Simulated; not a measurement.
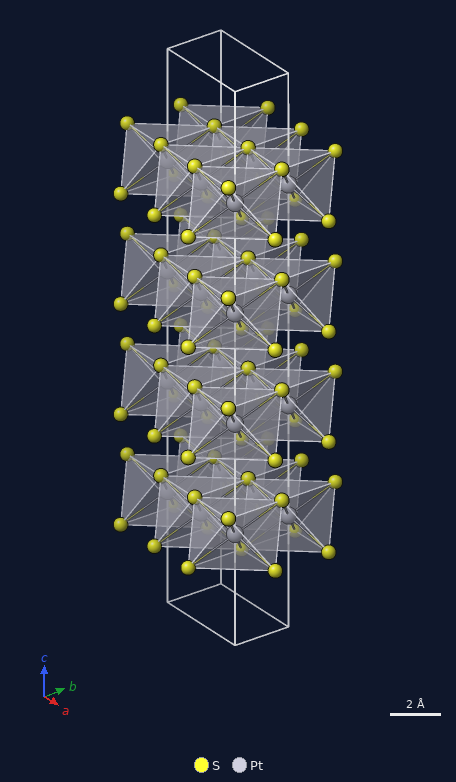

The starting structure (polyhedral view of the 2 × 1 repeat of the cell, with the vacuum cut short, seen slightly off an axis; polyhedra are completed across the faces of the cell).

## Run report: PtS2, geometry relaxation (part 1 of 3)

The run: geometry relaxation of PtS2 (slab, 12 atoms in the cell). Method and program: DFT PBE+D3(BJ), scalar-relativistic, plane waves, PAW, no spin polarisation.

The structure derives from an entry of the Crystallography Open Database.

Log
```
Engine: dft, x86_64-unknown-linux-gnu
Pseudopotentials: kind: paw
Pseudopotential: S, paw, valence charge 6, recommended cutoff 420 eV (normal), S.paw
Pseudopotential: Pt, paw, valence charge 18, recommended cutoff 420 eV (normal), Pt.paw
Functional definition: PBE
  parameter kappa = 0.804
  parameter beta = 0.06672455060314922
  exchange = pbe_x(kappa = kappa, mu = beta*pi^2/3)
  correlation = pbe_c(beta = beta)
Crystal: 12 atoms, lattice volume = 653.858 Å³
Basis set: ecut = 420 eV, 12563 PW (Γ), exchange–correlation on 48×48×800 points (8 copies of the dense FFT grid, shifted against one another)
Bands: 72, of which v1, the nominal top of the filled ones, is band 60 counted from 1 (59 counted from 0)
Symmetry: 12 space group operations
Space group: P-3m1 (ITA 164), of the structure as read, at distance tolerance 8.7e-5 Å
k-points: 19 of 144
Non-local potential: S, projectors of the file, l = 0: 2, l = 1: 2, l = 2: 2
Non-local potential: Pt, projectors of the file, l = 0: 3, l = 1: 2, l = 2: 2, l = 3: 1
PAW form: soft (Blöchl's): semilocal exchange-correlation on the pseudo side does not see the compensation charge
PAW one-centre angular grid: S, 110 points (default); XC on 64 Gauss nodes
PAW one-centre angular grid: Pt, 590 points (default); XC on 64 Gauss nodes
Initial density: superposition of atomic densities (neutral atoms: chi_scale 0, normalization atom), corrected by the library's trained network
Initial wavefunctions: pseudopotential atomic-orbital guess
Functional: x = pbe(κ = 0.804, μ = 0.2195149727645171), c = pbe(β = 0.06672455060314922)
SCF iter   1: F=—  HF=-57317.421034 eV  |F-HF|=—  |Δ(HF+E_count)|=         —  Δρ=1.97e-3  dr2=2.12e-2  ethr=1.77e-3  ⟨swp⟩=15.3  Hψ=9720  notcnv=0  defer=4
preconditioner: auto → Resta (q_TF=auto, 2.057 Å⁻¹)  ε∞=3.5  [insulator: Δε(μ)=0.489 eV  Ē_g=8.621 eV  σ=0.020 eV  W_gap=1.00  n_scr=80 (ndim 8)  ℏωp=13.6 eV  f_vac=0.666  D(μ)=0.00/eV (n_scr^D=0)  ε∞_Penn≈3.5  vacuum switching on, ρ_ref=5.4e-3 e/Å³]
SCF iter   2: F=—  HF=-57317.423341 eV  |F-HF|=—  |Δ(HF+E_count)|=   2.31e-3  Δρ=9.73e-4  dr2=9.29e-3  ethr=1.76e-5  ⟨swp⟩=3.3  Hψ=3825  notcnv=0  defer=76
SCF iter   3: F=—  HF=-57317.423846 eV  |F-HF|=—  |Δ(HF+E_count)|=   5.05e-4  Δρ=5.92e-4  dr2=7.07e-3  ethr=7.75e-6  ⟨swp⟩=3.1  Hψ=2577  notcnv=0  defer=76
SCF iter   4: F=—  HF=-57317.423904 eV  |F-HF|=—  |Δ(HF+E_count)|=   5.83e-5  Δρ=2.47e-4  dr2=1.72e-3  ethr=5.89e-6  ⟨swp⟩=2.4  Hψ=1932  notcnv=0  defer=76
SCF iter   5: F=—  HF=-57317.423869 eV  |F-HF|=—  |Δ(HF+E_count)|=   3.58e-5  Δρ=9.45e-5  dr2=6.83e-5  ethr=1.43e-6  ⟨swp⟩=2.4  Hψ=2053  notcnv=0  defer=76
SCF iter   6: F=—  HF=-57317.423798 eV  |F-HF|=—  |Δ(HF+E_count)|=   7.02e-5  Δρ=5.49e-5  dr2=2.67e-5  ethr=5.69e-8  ⟨swp⟩=3.4  Hψ=2905  notcnv=0  defer=76
SCF iter   7: F=—  HF=-57317.423803 eV  |F-HF|=—  |Δ(HF+E_count)|=   4.98e-6  Δρ=1.77e-5  dr2=2.23e-6  ethr=2.22e-8  ⟨swp⟩=2.7  Hψ=2386  notcnv=0  defer=76
SCF iter   8: F=—  HF=-57317.423804 eV  |F-HF|=—  |Δ(HF+E_count)|=   1.11e-6  Δρ=5.73e-6  dr2=2.34e-7  ethr=1.86e-9  ⟨swp⟩=3.2  Hψ=2750  notcnv=0  defer=76
iter 9 did not close the SCF: its close was put off until two iterations running show no level that it waits for move by more than its bar (scf_convergence_deferred on its scf_iter line)
SCF iter   9: F=-57317.423805 eV  HF=-57317.423805 eV  |F-HF|=1.13e-8  |Δ(HF+E_count)|=   2.37e-7  Δρ=2.00e-6  dr2=3.81e-8  ethr=8.33e-11  ⟨swp⟩=27.7  Hψ=15870  notcnv=0
iter 10 did not close the SCF: its close was put off until two iterations running show no level that it waits for move by more than its bar (scf_convergence_deferred on its scf_iter line)
SCF iter  10: F=-57317.423805 eV  HF=-57317.423805 eV  |F-HF|=3.98e-9  |Δ(HF+E_count)|=   8.81e-9  Δρ=1.10e-6  dr2=1.06e-8  ethr=3.18e-11  ⟨swp⟩=10.5  Hψ=11223  notcnv=0
SCF iter  11: F=-57317.423805 eV  HF=-57317.423805 eV  |F-HF|=2.11e-10  |Δ(HF+E_count)|=   2.36e-9  Δρ=4.44e-7  dr2=2.10e-9  ethr=8.84e-12  ⟨swp⟩=9.5  Hψ=10710  notcnv=0
SCF 1 converged in 11 iterations: F = -57317.423805 eV  dr2 = 2.10e-9
  greatest PAW one-centre occupation: 1.000 electrons in one spin orbital (limit 2), on the Pt atom at site 10 (counted from 0), in its partial waves of l = 0
relax step   1: F+E_penalty+E_count = -57317.42380472 eV  Δ(F+E_penalty+E_count) = +0.000e0 eV  max|allowed force component| = 2.886e-1 eV/Å  Δτ_max = 0.0000 Å  P = -0.795 N/m  Ω = 653.858 Å³  fix = [c, alpha, beta]  reactions: c -0.000 N/m  (11 SCF iters, dr2 threshold 1.00e-7 eV, accepted)
Crystal: 12 atoms, lattice volume = 648.637 Å³
Basis set: ecut = 420 eV, 12491 PW (Γ), exchange–correlation on 48×48×800 points (8 copies of the dense FFT grid, shifted against one another)
Initial density: handed on by an earlier stage of this run
Initial wavefunctions: those handed on with the density
iter 1 solved again at ethr=1.55e-5 eV; its pass at ethr=3.10e-3 eV (dr2=1.85e-2 eV) is discarded
SCF iter   1: F=—  HF=-57317.434295 eV  |F-HF|=—  |Δ(HF+E_count)|=         —  Δρ=3.19e-3  dr2=1.82e-2  ethr=1.55e-5  ⟨swp⟩=4.5  Hψ=8250  notcnv=0
preconditioner: auto → Resta (q_TF=auto, 2.059 Å⁻¹)  ε∞=3.5  [insulator: Δε(μ)=0.482 eV  Ē_g=8.618 eV  σ=0.020 eV  W_gap=1.00  n_scr=80 (ndim 8)  ℏωp=13.7 eV  f_vac=0.663  D(μ)=0.00/eV (n_scr^D=0)  ε∞_Penn≈3.5  vacuum switching on, ρ_ref=5.4e-3 e/Å³]
SCF iter   2: F=—  HF=-57317.432706 eV  |F-HF|=—  |Δ(HF+E_count)|=   1.59e-3  Δρ=1.65e-3  dr2=4.78e-3  ethr=1.51e-5  ⟨swp⟩=2.4  Hψ=1927  notcnv=0
SCF iter   3: F=—  HF=-57317.433437 eV  |F-HF|=—  |Δ(HF+E_count)|=   7.32e-4  Δρ=5.92e-4  dr2=7.70e-3  ethr=3.98e-6  ⟨swp⟩=3.1  Hψ=3020  notcnv=0
SCF iter   4: F=—  HF=-57317.432714 eV  |F-HF|=—  |Δ(HF+E_count)|=   7.24e-4  Δρ=1.54e-4  dr2=8.77e-4  ethr=3.98e-6  ⟨swp⟩=3.1  Hψ=2448  notcnv=0
SCF iter   5: F=—  HF=-57317.432417 eV  |F-HF|=—  |Δ(HF+E_count)|=   2.97e-4  Δρ=8.07e-5  dr2=5.55e-5  ethr=7.31e-7  ⟨swp⟩=2.4  Hψ=2032  notcnv=0
SCF iter   6: F=—  HF=-57317.432426 eV  |F-HF|=—  |Δ(HF+E_count)|=   9.57e-6  Δρ=4.86e-5  dr2=8.80e-5  ethr=4.63e-8  ⟨swp⟩=3.2  Hψ=3021  notcnv=0
SCF iter   7: F=—  HF=-57317.432418 eV  |F-HF|=—  |Δ(HF+E_count)|=   7.72e-6  Δρ=1.62e-5  dr2=6.58e-6  ethr=4.63e-8  ⟨swp⟩=1.6  Hψ=1494  notcnv=0
SCF iter   8: F=—  HF=-57317.432419 eV  |F-HF|=—  |Δ(HF+E_count)|=   5.84e-7  Δρ=8.88e-6  dr2=1.36e-6  ethr=5.49e-9  ⟨swp⟩=3.0  Hψ=2707  notcnv=0
SCF iter   9: F=-57317.432418 eV  HF=-57317.432419 eV  |F-HF|=4.98e-7  |Δ(HF+E_count)|=   6.75e-8  Δρ=5.59e-6  dr2=5.59e-7  ethr=1.00e-9  ⟨swp⟩=19.7  Hψ=15691  notcnv=0
SCF 2 converged in 9 iterations: F = -57317.432418 eV  dr2 = 5.59e-7
  greatest PAW one-centre occupation: 1.000 electrons in one spin orbital (limit 2), on the Pt atom at site 7 (counted from 0), in its partial waves of l = 0
relax step   2: F+E_penalty+E_count = -57317.43241843 eV  Δ(F+E_penalty+E_count) = -8.614e-3 eV  max|allowed force component| = 5.220e-2 eV/Å  Δτ_max = 0.0640 Å  P = +0.232 N/m  Ω = 648.637 Å³  energy of the carried Pulay correction = +3.490e-4 eV  fix = [c, alpha, beta]  reactions: c +0.000 N/m  (9 SCF iters, dr2 threshold 1.20e-6 eV, accepted)
Crystal: 12 atoms, lattice volume = 649.936 Å³
Basis set: ecut = 420 eV, 12503 PW (Γ), exchange–correlation on 48×48×800 points (8 copies of the dense FFT grid, shifted against one another)
iter 1 solved again at ethr=1.93e-6 eV; its pass at ethr=3.10e-3 eV (dr2=2.32e-3 eV) is discarded
SCF iter   1: F=—  HF=-57317.433662 eV  |F-HF|=—  |Δ(HF+E_count)|=         —  Δρ=1.19e-3  dr2=2.37e-3  ethr=1.93e-6  ⟨swp⟩=3.2  Hψ=6826  notcnv=0
preconditioner: auto → Resta (q_TF=auto, 2.059 Å⁻¹)  ε∞=3.5  [insulator: Δε(μ)=0.493 eV  Ē_g=8.615 eV  σ=0.020 eV  W_gap=1.00  n_scr=80 (ndim 8)  ℏωp=13.7 eV  f_vac=0.663  D(μ)=0.00/eV (n_scr^D=0)  ε∞_Penn≈3.5  vacuum switching on, ρ_ref=5.4e-3 e/Å³]
SCF iter   2: F=—  HF=-57317.433612 eV  |F-HF|=—  |Δ(HF+E_count)|=   5.08e-5  Δρ=6.49e-4  dr2=1.57e-3  ethr=1.93e-6  ⟨swp⟩=2.6  Hψ=2129  notcnv=0
SCF iter   3: F=—  HF=-57317.433825 eV  |F-HF|=—  |Δ(HF+E_count)|=   2.14e-4  Δρ=3.01e-4  dr2=4.32e-3  ethr=1.31e-6  ⟨swp⟩=2.9  Hψ=2148  notcnv=0  recentre
SCF iter   4: F=—  HF=-57317.433561 eV  |F-HF|=—  |Δ(HF+E_count)|=   2.65e-4  Δρ=5.85e-5  dr2=1.25e-5  ethr=1.31e-6  ⟨swp⟩=2.2  Hψ=1748  notcnv=0
SCF iter   5: F=—  HF=-57317.433327 eV  |F-HF|=—  |Δ(HF+E_count)|=   2.33e-4  Δρ=2.86e-5  dr2=1.47e-5  ethr=1.04e-8  ⟨swp⟩=3.7  Hψ=3500  notcnv=0
SCF iter   6: F=—  HF=-57317.433325 eV  |F-HF|=—  |Δ(HF+E_count)|=   1.69e-6  Δρ=1.04e-5  dr2=1.92e-6  ethr=1.04e-8  ⟨swp⟩=2.9  Hψ=2276  notcnv=0
SCF iter   7: F=-57317.433325 eV  HF=-57317.433325 eV  |F-HF|=5.97e-8  |Δ(HF+E_count)|=   1.81e-7  Δρ=3.83e-6  dr2=1.25e-7  ethr=1.42e-10  ⟨swp⟩=18.9  Hψ=17711  notcnv=0
SCF 3 converged in 7 iterations: F = -57317.433325 eV  dr2 = 1.25e-7
relax step   3: F+E_penalty+E_count = -57317.43332518 eV  Δ(F+E_penalty+E_count) = -9.068e-4 eV  max|allowed force component| = 1.060e-2 eV/Å  Δτ_max = 0.0161 Å  P = -0.034 N/m  Ω = 649.936 Å³  energy of the carried Pulay correction = +2.619e-4 eV  fix = [c, alpha, beta]  reactions: c -0.000 N/m  (7 SCF iters, dr2 threshold 1.70e-7 eV, accepted)
Crystal: 12 atoms, lattice volume = 649.795 Å³
iter 1 solved again at ethr=6.30e-7 eV; its pass at ethr=3.10e-3 eV (dr2=7.56e-4 eV) is discarded
SCF iter   1: F=—  HF=-57317.433676 eV  |F-HF|=—  |Δ(HF+E_count)|=         —  Δρ=7.19e-4  dr2=7.71e-4  ethr=6.30e-7  ⟨swp⟩=3.2  Hψ=6702  notcnv=0
preconditioner: auto → Resta (q_TF=auto, 2.059 Å⁻¹)  ε∞=3.5  [insulator: Δε(μ)=0.498 eV  Ē_g=8.615 eV  σ=0.020 eV  W_gap=1.00  n_scr=80 (ndim 8)  ℏωp=13.7 eV  f_vac=0.663  D(μ)=0.00/eV (n_scr^D=0)  ε∞_Penn≈3.5  vacuum switching on, ρ_ref=5.4e-3 e/Å³]
SCF iter   2: F=—  HF=-57317.433652 eV  |F-HF|=—  |Δ(HF+E_count)|=   2.44e-5  Δρ=3.85e-4  dr2=3.38e-4  ethr=6.30e-7  ⟨swp⟩=2.5  Hψ=2035  notcnv=0
SCF iter   3: F=—  HF=-57317.433697 eV  |F-HF|=—  |Δ(HF+E_count)|=   4.55e-5  Δρ=1.49e-4  dr2=8.02e-4  ethr=2.82e-7  ⟨swp⟩=3.1  Hψ=2459  notcnv=0  recentre
SCF iter   4: F=—  HF=-57317.433644 eV  |F-HF|=—  |Δ(HF+E_count)|=   5.31e-5  Δρ=2.96e-5  dr2=1.10e-5  ethr=2.82e-7  ⟨swp⟩=2.1  Hψ=1808  notcnv=0
SCF iter   5: F=—  HF=-57317.433494 eV  |F-HF|=—  |Δ(HF+E_count)|=   1.50e-4  Δρ=1.36e-5  dr2=2.28e-6  ethr=9.14e-9  ⟨swp⟩=3.2  Hψ=2952  notcnv=0
SCF iter   6: F=—  HF=-57317.433394 eV  |F-HF|=—  |Δ(HF+E_count)|=   1.00e-4  Δρ=5.40e-6  dr2=6.27e-7  ethr=1.90e-9  ⟨swp⟩=3.1  Hψ=2638  notcnv=0
SCF iter   7: F=—  HF=-57317.433394 eV  |F-HF|=—  |Δ(HF+E_count)|=   4.36e-8  Δρ=2.61e-6  dr2=2.68e-8  ethr=5.22e-10  ⟨swp⟩=2.5  Hψ=2275  notcnv=0
SCF iter   8: F=—  HF=-57317.433394 eV  |F-HF|=—  |Δ(HF+E_count)|=   1.29e-8  Δρ=8.71e-7  dr2=8.04e-9  ethr=5.85e-12  ⟨swp⟩=17.1  Hψ=14212  notcnv=0
SCF iter   9: F=-57317.433394 eV  HF=-57317.433394 eV  |F-HF|=6.55e-10  |Δ(HF+E_count)|=  2.18e-10  Δρ=3.31e-7  dr2=1.06e-9  ethr=5.85e-12  ⟨swp⟩=10.1  Hψ=9752  notcnv=0
SCF 4 converged in 9 iterations: F = -57317.433394 eV  dr2 = 1.06e-9
relax step   4: F+E_penalty+E_count = -57317.43339367 eV  Δ(F+E_penalty+E_count) = -6.849e-5 eV  max|allowed force component| = 1.331e-3 eV/Å  Δτ_max = 0.0068 Å  P = +0.000 N/m  Ω = 649.795 Å³  energy of the carried Pulay correction = +2.714e-4 eV  fix = [c, alpha, beta]  reactions: c +0.000 N/m  (9 SCF iters, dr2 threshold 7.03e-9 eV, accepted)
Crystal: 12 atoms, lattice volume = 649.685 Å³
iter 1 solved again at ethr=8.29e-7 eV; its pass at ethr=3.10e-3 eV (dr2=9.94e-4 eV) is discarded
```

A run of the PBE+D3(BJ) cell relaxation behind this (12 atoms in its input) needed 87 s (wall time) on 8 threads of Intel Xeon Platinum 8259CL (Skylake/Cascade Lake), with a peak memory of 2.6 GiB. Launch command: `dft run input.yaml --threads 8 --pin off --max-ram 22528MiB --backend cpu --events-out ev --progress --plain --runs-dir out`. The host was shared, and the program was a development build.
